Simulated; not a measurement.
```
Ti Sb
1.0
     6.66000    0.00000    0.00000
     0.00000    6.66000    0.00000
     0.00000    0.00000    5.81800
Ti Sb
4 8
Direct
  0.00000 0.00000 0.25000
  0.50000 0.50000 0.75000
  0.00000 0.00000 0.75000
  0.50000 0.50000 0.25000
  0.15156 0.65156 0.00000
  0.65156 0.15156 0.50000
  0.34844 0.15156 0.00000
  0.84844 0.65156 0.50000
  0.84844 0.34844 0.00000
  0.34844 0.84844 0.50000
  0.15156 0.34844 0.50000
  0.65156 0.84844 0.00000
```

Space group I4/mcm.

The calculation used DFT PBE, scalar-relativistic, plane waves, PAW.

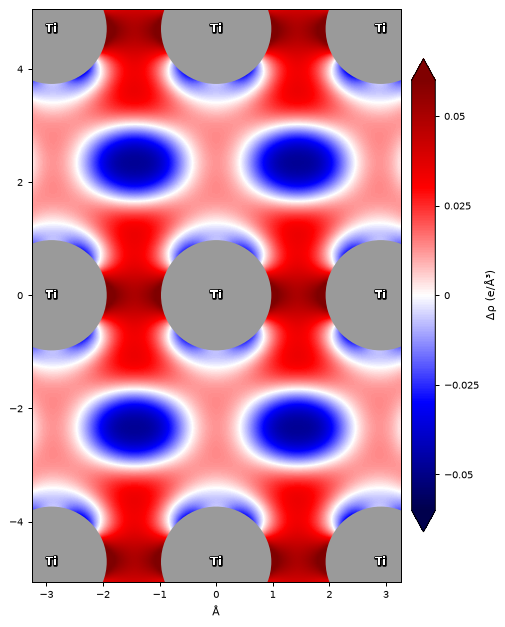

TiSb₂. Bonding charge density, ρ(crystal) − Σ ρ(neutral atoms): a map on the (11̄0) plane of the conventional cell, with grey discs over the atomic cores. Cores are masked to 1.0 Å (Ti) and 0.9 Å (Sb).

In a PAW calculation such maps are meaningful between the atoms, not at the nuclei.

Where does charge go when the atoms form this crystal?

Sb–Sb (2.85 Å): Δρ is +0.09 e/Å³ at the midpoint, where it peaks: a build-up of bond charge (this contact isn't in the plane drawn).
- Ti–Ti (2.91 Å): Δρ is +0.05 e/Å³ at the midpoint.
- Sb–Ti (2.92 Å): Δρ is +0.04 e/Å³ at the midpoint (this contact isn't in the plane drawn).
- Over the whole cell, outside the masked cores, the largest gain, 0.09 e/Å³, lies 1.4 Å from an antimony nucleus, and the largest loss, 0.05 e/Å³, lies 1.1 Å from an antimony nucleus.
- The rearranged charge, half the integral of |Δρ|, is about 0.19 e an atom.
- Bader charges: Ti +1.03 and Sb −0.51 e.

Cost: the run behind this (6 atoms in its input) took 31 s on 2 threads of Arm Neoverse V2, with a peak memory of 0.59 GiB. Launch command: `dft run input.yaml --threads 2 --pin off --max-ram 5120MiB --backend cpu --events-out ev --progress --plain --runs-dir out`. The host was shared, and the program was a development build.
